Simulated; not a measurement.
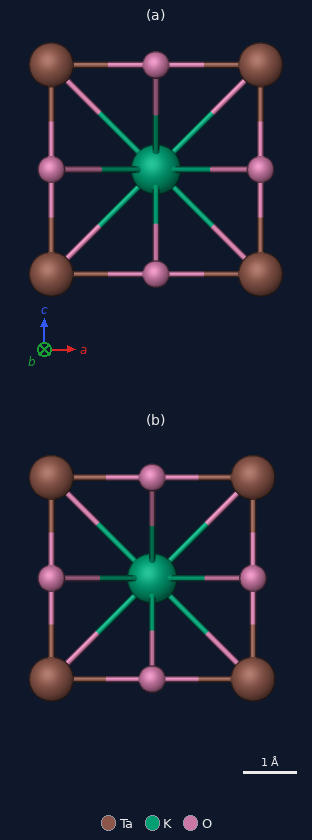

The structure of solid KTaO3 (set up in Pm-3m) before (top) and after (bottom) a relaxation, at one scale.

The picture is a ball-and-stick view of the cell of the calculation, seen along the b axis.

The run lets cell and atoms move.

The calculation used Kohn-Sham DFT of a periodic cell, r2SCAN, built-in PAW.

Input
```yaml
crystal:
  lattice:
    - [3.9883, 0.0, 0.0]
    - [0.0, 3.9883, 0.0]
    - [0.0, 0.0, 3.9883]
  atoms:
    - { symbol: Ta, position: [0.0, 0.0, 0.0] }
    - { symbol: K, position: [0.5, 0.5, 0.5] }
    - { symbol: O, position: [0.0, 0.0, 0.5] }
    - { symbol: O, position: [0.0, 0.5, 0.0] }
    - { symbol: O, position: [0.5, 0.0, 0.0] }
hamiltonian:
  xc: r2scan
  pseudopotentials: { kind: paw }
kpoints:
  mp_grid: { grid: [7, 7, 7] }
scf:
  occupations: { method: fermi_dirac, width: 0.05 }
output:
  forces: true
  stress: true
  eigenvalues: true
  write_density: true
  write_potential: true
  elf: true
  volumetric_format: npy
relax:
  f_tol: 0.01
  max_steps: 40
  cell: { stress_tol: 0.05, p_target: 30.0 }
```

Run as
```bash
dft run input.yaml --threads 2 --pin off --max-ram 5632MiB --backend cpu --events-out ev --progress --plain --runs-dir out
```

> What changed between the two?

After 3 accepted moves (4 points after the start) the energy has risen by 0.572 eV per cell of the calculation. With the target pressure of 30 GPa, the enthalpy E + pV changes by −0.675 eV per cell of the calculation. All forces vanish by symmetry, so only the cell relaxes. The pressure goes from 0.30 to 30.02 GPa. The SCF was repeated once at an unchanged geometry on a basis and grid sized afresh for the cell, which shifted the energy by 4.0 meV per cell of the calculation at most. The atoms keep their places relative to the cell (all moves are under 0.005 Å). The volume changes by −10.5 %, with a = b = c 3.988 → 3.844 Å (−3.6 %). Near-neighbour distances that change, for instance: K–Ta 3.454 → 3.329 Å, K–O 2.820 → 2.718 Å, O–Ta 1.994 → 1.922 Å. The space group stays Pm-3m (No. 221).

The r2SCAN cell relaxation behind this (5 atoms in its input) needed 17 s of wall time on 2 threads of Arm Neoverse V1, with a peak memory of 0.48 GiB. The host was shared, and the program was a development build.
